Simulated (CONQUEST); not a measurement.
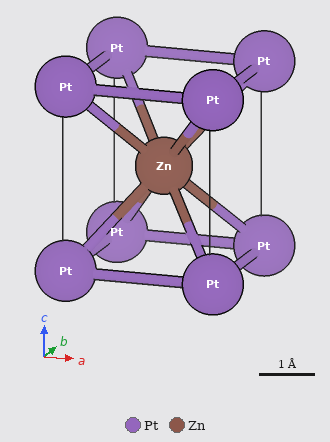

Figure 1. The input geometry (ball-and-stick view of the cell of the calculation, seen slightly off an axis). Near neighbours in the crystal (not all of them lie inside the picture): Pt has 4 Pt at 2.86 Å and 8 Zn at 2.61 to 2.76 Å; Zn has 8 Pt at 2.61 to 2.76 Å and 4 Zn at 2.86 Å.

## Geometry relaxation of ZnPt (part 1 of 2)

System: ZnPt (P1, 2 atoms in the cell).
Method: Kohn-Sham DFT of a periodic cell, LDA-VWN, PseudoDojo NC LDA (CONQUEST 1.3).

The structure derives from an entry of the Crystallography Open Database. The run did not end well.

**Input**
```
IO.Title ZnPt
IO.Coordinates coords.dat
IO.FractionalAtomicCoords F
IO.Iprint 2
IO.Iprint_init 1
General.NumberOfSpecies 2
General.PseudopotentialType hamann
General.DistanceUnits A
General.FunctionalType -1007
General.DifferentFunctional T
AtomMove.TypeOfRun sqnm
AtomMove.FullStress T
Grid.GridCutoff 30
DM.SolutionMethod diagon
Diag.MPMesh T
Diag.GammaCentred T
Diag.MPMeshX 4
Diag.MPMeshY 4
Diag.MPMeshZ 4
Diag.kT 0.00183747
minE.SCTolerance 1e-6
SC.MaxIters 100
IO.AtomChargeOutput T
Spin.SpinPolarised T
Spin.FixSpin F
SC.LinearMixingFactor 0.3
SC.MaxPulay 8
SC.KerkerPreCondition T
AtomMove.NumSteps 30
AtomMove.WriteExtXYZ T
AtomMove.OutputFreq 1
AtomMove.WriteXSF F
AtomMove.MaxForceTol 1e-3
IO.DumpChargeDensity T
IO.DumpTotPot T
%block ChemicalSpeciesLabel
1 195.080 Pt
2 65.390 Zn
%endblock
%block Pt
Atom.SpinNeUp 9.2500
Atom.SpinNeDn 8.7500
%endblock
%block Zn
Atom.SpinNeUp 10.0000
Atom.SpinNeDn 10.0000
%endblock
```

Machine: 1 thread of AMD EPYC (Zen 5), 16 GiB of memory available, shared host.

Command:
```bash
Conquest
```

**The program's output**
```
Simulation cell dimensions:     2.8640 A  x     2.8640 A  x     3.5100 A

      Atomic coordinates (A )
         Atom         X         Y         Z  Species
            1    0.0776    0.0980    0.1898        1
            2    2.8075    2.6308    3.5630        2

         Monkhorst-Pack mesh:   4 x   4 x   4 gamma-centred
        This calculation includes non-local pseudopotentials,
         with a maximum core radius of      7.20632768

    Job title: ZnPt
    Job to be run: SQNM atomic relaxation

    Ground state search:
      Support functions represented with PAO basis
      1:1 PAO to SF mapping
      Spin-polarised electrons; population difference free
      Solving for the K matrix using diagonalisation
      Using Fermi-Dirac smearing

    Integration grid size:     16 x   16 x   20

    Integration grid spacing:  0.179 A  x 0.179 A  x 0.175 A

    Number of species:  2
    --------------------------------------------------------
    |   #  mass (au)  Charge (e)  SF Rad (A )  NSF  Label  |
    --------------------------------------------------------
    |   1    195.080      18.000        4.117   10  Pt     |
    |   2     65.390      20.000        3.580   10  Zn     |
    --------------------------------------------------------
          SCF tolerance:                 0.00000100
          SCF iterations:               100

    LibXC version:  6. 2. 2
    Using the LDA functional Slater exchange
    Using the LDA functional Vosko, Wilk & Nusair (VWN5)

           radial cut-off to be used is taken to be max PAO cut-off radius for this species:    7.206328

           greatest ang. mom. for making density from PAOs:  2

           radial cut-off to be used is taken to be max PAO cut-off radius for this species:    6.178737

           greatest ang. mom. for making density from PAOs:  2
    Minimum blocs/proc is       80. Maximum blocs/proc is       80
    set_atom_dens: In set_atomic_density, electrons (spin=1):      19.250000000000
    set_atom_dens: In set_atomic_density, electrons (spin=2):      18.750000000000
 matrix_size & matrix_size_padH =           20          20

    Screened ion int: energy:    -281.421042995645 Ha

    sqnm: starting SQNM atomic relaxation
    sqnm: Tolerance:   0.0010 Ha/A  Maximum steps:   30
      PulayMixSC: Starting Pulay mixing, A_up =  0.300 A_dn =  0.300
      PulayMixSC: Spin populations are to be relaxed.
      PulayMixSC: with Kerker preconditioning, q0 =  0.100
          Harris-Foulkes Energy            :      -339.487787510221551 Ha
          Free Energy (E-TS)               :      -339.488056989631957 Ha
      PulayMixSC: Pulay iteration     1 residual:              0.27852E-02
          Harris-Foulkes Energy            :      -339.466256739712549 Ha
          Free Energy (E-TS)               :      -339.466571949277238 Ha
      PulayMixSC: Pulay iteration     2 residual:              0.19224E-02
          Harris-Foulkes Energy            :      -339.456018137590831 Ha
          Free Energy (E-TS)               :      -339.456288610517788 Ha
      PulayMixSC: Pulay iteration     3 residual:              0.90850E-03
          Harris-Foulkes Energy            :      -339.455260460111504 Ha
          Free Energy (E-TS)               :      -339.455571877235002 Ha
      PulayMixSC: Pulay iteration     4 residual:              0.33072E-03
          Harris-Foulkes Energy            :      -339.455307154953459 Ha
          Free Energy (E-TS)               :      -339.455604175424924 Ha
      PulayMixSC: Pulay iteration     5 residual:              0.89909E-04
          Harris-Foulkes Energy            :      -339.455306887089534 Ha
          Free Energy (E-TS)               :      -339.455600953636008 Ha
      PulayMixSC: Pulay iteration     6 residual:              0.71260E-04
          Harris-Foulkes Energy            :      -339.455311787954372 Ha
          Free Energy (E-TS)               :      -339.455602909356401 Ha
      PulayMixSC: Pulay iteration     7 residual:              0.20402E-04
          Harris-Foulkes Energy            :      -339.455309995167454 Ha
          Free Energy (E-TS)               :      -339.455602814444660 Ha
      PulayMixSC: Pulay iteration     8 residual:              0.46775E-05
          Harris-Foulkes Energy            :      -339.455310306383126 Ha
          Free Energy (E-TS)               :      -339.455602773890803 Ha
      PulayMixSC: Pulay iteration     9 residual:              0.27803E-05
          Harris-Foulkes Energy            :      -339.455310328025462 Ha
          Free Energy (E-TS)               :      -339.455602745387580 Ha
      PulayMixSC: Pulay iteration    10 residual:              0.31305E-06
      PulayMixSC: Reached SCF tolerance of  0.31305E-06 after     10 iterations
      | Number of electrons (u/d)=        18.999987       19.000025
      | GS Energy as E-(1/2)TS   =      -339.455456536706549 Ha
      | Free Energy as E-TS      =      -339.455602745387580 Ha
      |* Harris-Foulkes energy   =      -339.455310328025462 Ha
      |* DFT total energy        =      -339.455310328104247 Ha

      force: Forces on atoms (Ha/A )
      force:  Atom   X              Y              Z
      force:     1  -0.0026449378  -0.0200395400   0.0172418772
      force:     2  -0.1101052618   0.1288175178   0.0727492793

      force: Maximum force :        0.12881752(Ha/A ) on atom         2 in y direction
      force: Force Residual:        0.13174870 Ha/A
      force: Total stress:        -17.61598346     0.50775350    -0.00924004 GPa
                             0.50775350   -21.69920789     0.27525447
                            -0.00924004     0.27525447   -36.28039494
      force: Average pressure:     25.19852876 GPa

      get_E_and_F: Change in energy during last step of electronic optimisation: -0.21642E-07

    GeomOpt - Iter:    0 MaxF:   0.12881752 Ha/A  E:    -339.45531033 Ha dE:     0.00000000 Ha

      back_lm: Initial energy is      -339.455310 Ha
      PulayMixSC: Starting Pulay mixing, A_up =  0.300 A_dn =  0.300
      PulayMixSC: Spin populations are to be relaxed.
      PulayMixSC: with Kerker preconditioning, q0 =  0.100
          Harris-Foulkes Energy            :      -339.462985414900061 Ha
          Free Energy (E-TS)               :      -339.463283414884415 Ha
      PulayMixSC: Pulay iteration     1 residual:              0.30179E-04
          Harris-Foulkes Energy            :      -339.462984079686805 Ha
          Free Energy (E-TS)               :      -339.463281869482557 Ha
      PulayMixSC: Pulay iteration     2 residual:              0.22036E-04
          Harris-Foulkes Energy            :      -339.462982434283788 Ha
          Free Energy (E-TS)               :      -339.463279734286289 Ha
      PulayMixSC: Pulay iteration     3 residual:              0.25179E-05
          Harris-Foulkes Energy            :      -339.462982254921087 Ha
          Free Energy (E-TS)               :      -339.463279674558464 Ha
      PulayMixSC: Pulay iteration     4 residual:              0.36612E-06
      PulayMixSC: Reached SCF tolerance of  0.36612E-06 after      4 iterations
      | Number of electrons (u/d)=        19.000007       19.000030
      | GS Energy as E-(1/2)TS   =      -339.463130964739776 Ha
      | Free Energy as E-TS      =      -339.463279674558464 Ha
      |* Harris-Foulkes energy   =      -339.462982254921087 Ha
      |* DFT total energy        =      -339.462982253708560 Ha
      get_E_and_F: Change in energy during last step of electronic optimisation:  0.17936E-06

      force: Forces on atoms (Ha/A )
      force:  Atom   X              Y              Z
      force:     1  -0.0306575122  -0.0726860173   0.1465590344
      force:     2  -0.0686984105   0.0428781241  -0.0354966527

      force: Maximum force :        0.14655903(Ha/A ) on atom         1 in z direction
      force: Force Residual:        0.13326798 Ha/A
      force: Total stress:     -12113.71012322     0.13472943     0.15283472 GPa
                             0.13695067-12115.86936747     0.56833313
                             0.13908923     0.56792520-12025.26105207
      force: Average pressure:  12084.94684759 GPa

      back_lm: Exit after    1 iterations with energy      -339.462982 Ha

      Simulation cell dimensions:     2.8640 A  x     2.8640 A  x     3.5100 A

      Atomic coordinates (A )
         Atom         X         Y         Z  Species
            1    0.0762    0.0874    0.1989        1
            2    2.7493    2.6989    3.6015        2
    sqnm: search direction has magnitude          0.06738261

    GeomOpt - Iter:    1 MaxF:   0.14655903 Ha/A  E:    -339.46298225 Ha dE:    -0.00767193 Ha

    Force Residual:              0.13326798 Ha/A
    Maximum force:               0.14655903 Ha/A
    Force tolerance:             0.00188973 Ha/A
    Energy change:              -0.00767193 Ha
      single_step: initial energy is      -339.462982 Ha
      PulayMixSC: Starting Pulay mixing, A_up =  0.300 A_dn =  0.300
      PulayMixSC: Spin populations are to be relaxed.
      PulayMixSC: with Kerker preconditioning, q0 =  0.100
          Harris-Foulkes Energy            :      -339.463812182999391 Ha
          Free Energy (E-TS)               :      -339.464110685544199 Ha
      PulayMixSC: Pulay iteration     1 residual:              0.49087E-04
          Harris-Foulkes Energy            :      -339.463805089675986 Ha
          Free Energy (E-TS)               :      -339.464103493014818 Ha
      PulayMixSC: Pulay iteration     2 residual:              0.36699E-04
          Harris-Foulkes Energy            :      -339.463794545452913 Ha
          Free Energy (E-TS)               :      -339.464092697875401 Ha
      PulayMixSC: Pulay iteration     3 residual:              0.51365E-05
          Harris-Foulkes Energy            :      -339.463794191679995 Ha
          Free Energy (E-TS)               :      -339.464092405811414 Ha
      PulayMixSC: Pulay iteration     4 residual:              0.30707E-06
      PulayMixSC: Reached SCF tolerance of  0.30707E-06 after      4 iterations
      | Number of electrons (u/d)=        19.000003       19.000028
      | GS Energy as E-(1/2)TS   =      -339.463943298745733 Ha
      | Free Energy as E-TS      =      -339.464092405811414 Ha
      |* Harris-Foulkes energy   =      -339.463794191679995 Ha
      |* DFT total energy        =      -339.463794191282659 Ha
      get_E_and_F: Change in energy during last step of electronic optimisation:  0.35377E-06

      force: Forces on atoms (Ha/A )
      force:  Atom   X              Y              Z
      force:     1  -0.0312583245  -0.0297586545  -0.0157483756
      force:     2  -0.0148204694  -0.0016886040   0.0942415176

      force: Maximum force :        0.09424152(Ha/A ) on atom         2 in z direction
      force: Force Residual:        0.07488202 Ha/A
      force: Total stress:     -12113.94521310    -0.05961496     0.05832957 GPa
                            -0.05982215-12113.84552404     0.03994442
                             0.05454423     0.03767397-12021.17862249
      force: Average pressure:  12082.98978654 GPa

      Simulation cell dimensions:     2.8640 A  x     2.8640 A  x     3.5100 A

      Atomic coordinates (A )
         Atom         X         Y         Z  Species
            1    0.0601    0.0503    0.2753        1
            2    2.7202    2.7131    3.5780        2
    sqnm: search direction has magnitude          0.04245967

    GeomOpt - Iter:    2 MaxF:   0.09424152 Ha/A  E:    -339.46379419 Ha dE:    -0.00081194 Ha

    Force Residual:              0.07488202 Ha/A
    Maximum force:               0.09424152 Ha/A
    Force tolerance:             0.00188973 Ha/A
    Energy change:              -0.00081194 Ha
      single_step: initial energy is      -339.463794 Ha
      PulayMixSC: Starting Pulay mixing, A_up =  0.300 A_dn =  0.300
      PulayMixSC: Spin populations are to be relaxed.
      PulayMixSC: with Kerker preconditioning, q0 =  0.100
          Harris-Foulkes Energy            :      -339.465378759602572 Ha
          Free Energy (E-TS)               :      -339.465676510177730 Ha
      PulayMixSC: Pulay iteration     1 residual:              0.22452E-04
          Harris-Foulkes Energy            :      -339.465377242433533 Ha
          Free Energy (E-TS)               :      -339.465674990967159 Ha
      PulayMixSC: Pulay iteration     2 residual:              0.16808E-04
          Harris-Foulkes Energy            :      -339.465374899861672 Ha
          Free Energy (E-TS)               :      -339.465672645753273 Ha
      PulayMixSC: Pulay iteration     3 residual:              0.23461E-05
          Harris-Foulkes Energy            :      -339.465374887779262 Ha
          Free Energy (E-TS)               :      -339.465672626360686 Ha
      PulayMixSC: Pulay iteration     4 residual:              0.12432E-06
      PulayMixSC: Reached SCF tolerance of  0.12432E-06 after      4 iterations
      | Number of electrons (u/d)=        19.000004       19.000037
      | GS Energy as E-(1/2)TS   =      -339.465523757069946 Ha
      | Free Energy as E-TS      =      -339.465672626360686 Ha
      |* Harris-Foulkes energy   =      -339.465374887779262 Ha
      |* DFT total energy        =      -339.465374887728217 Ha
      get_E_and_F: Change in energy during last step of electronic optimisation:  0.12082E-07

      force: Forces on atoms (Ha/A )
      force:  Atom   X              Y              Z
      force:     1  -0.0235740560  -0.0129708967   0.0565118843
      force:     2   0.0063690605  -0.0070353082  -0.0063580115

      force: Maximum force :        0.05651188(Ha/A ) on atom         1 in z direction
      force: Force Residual:        0.04498921 Ha/A
      force: Total stress:     -12113.52595968    -0.03631970     0.22239479 GPa
                            -0.03637541-12113.25453224     0.13383370
                             0.22112611     0.13169656-12024.75497004
      force: Average pressure:  12083.84515399 GPa

      Simulation cell dimensions:     2.8640 A  x     2.8640 A  x     3.5100 A

      Atomic coordinates (A )
         Atom         X         Y         Z  Species
            1    0.0393    0.0270    0.2788        1
            2    2.7083    2.7126    3.6277        2
    sqnm: search direction has magnitude          0.02680873

    GeomOpt - Iter:    3 MaxF:   0.05651188 Ha/A  E:    -339.46537489 Ha dE:    -0.00158070 Ha

    Force Residual:              0.04498921 Ha/A
    Maximum force:               0.05651188 Ha/A
    Force tolerance:             0.00188973 Ha/A
    Energy change:              -0.00158070 Ha
      single_step: initial energy is      -339.465375 Ha
      PulayMixSC: Starting Pulay mixing, A_up =  0.300 A_dn =  0.300
      PulayMixSC: Spin populations are to be relaxed.
      PulayMixSC: with Kerker preconditioning, q0 =  0.100
          Harris-Foulkes Energy            :      -339.465561336270298 Ha
          Free Energy (E-TS)               :      -339.465859176505433 Ha
      PulayMixSC: Pulay iteration     1 residual:              0.10039E-04
          Harris-Foulkes Energy            :      -339.465561024559690 Ha
          Free Energy (E-TS)               :      -339.465858857212197 Ha
      PulayMixSC: Pulay iteration     2 residual:              0.74661E-05
          Harris-Foulkes Energy            :      -339.465560655169099 Ha
          Free Energy (E-TS)               :      -339.465858460450590 Ha
      PulayMixSC: Pulay iteration     3 residual:              0.99572E-06
      PulayMixSC: Reached SCF tolerance of  0.99572E-06 after      3 iterations
      | Number of electrons (u/d)=        19.000035       19.000012
      | GS Energy as E-(1/2)TS   =      -339.465709557809816 Ha
      | Free Energy as E-TS      =      -339.465858460450590 Ha
      |* Harris-Foulkes energy   =      -339.465560655169099 Ha
      |* DFT total energy        =      -339.465560643474248 Ha
      get_E_and_F: Change in energy during last step of electronic optimisation:  0.36939E-06

      force: Forces on atoms (Ha/A )
      force:  Atom   X              Y              Z
      force:     1  -0.0112901131  -0.0059965205   0.0264237902
      force:     2   0.0021089065  -0.0075223886  -0.0062322903

      force: Maximum force :        0.02642379(Ha/A ) on atom         1 in z direction
      force: Force Residual:        0.02192620 Ha/A
      force: Total stress:     -12112.91240486    -0.02329715     0.07450749 GPa
                            -0.02350471-12112.83253622     0.05476936
                             0.07408705     0.05368286-12024.36327486
      force: Average pressure:  12083.36940532 GPa

      Simulation cell dimensions:     2.8640 A  x     2.8640 A  x     3.5100 A

      Atomic coordinates (A )
         Atom         X         Y         Z  Species
            1    0.0215    0.0169    0.3085        1
            2    2.7083    2.7119    3.6393        2
    sqnm: search direction has magnitude          0.01259202

    GeomOpt - Iter:    4 MaxF:   0.02642379 Ha/A  E:    -339.46556066 Ha dE:    -0.00018577 Ha
```
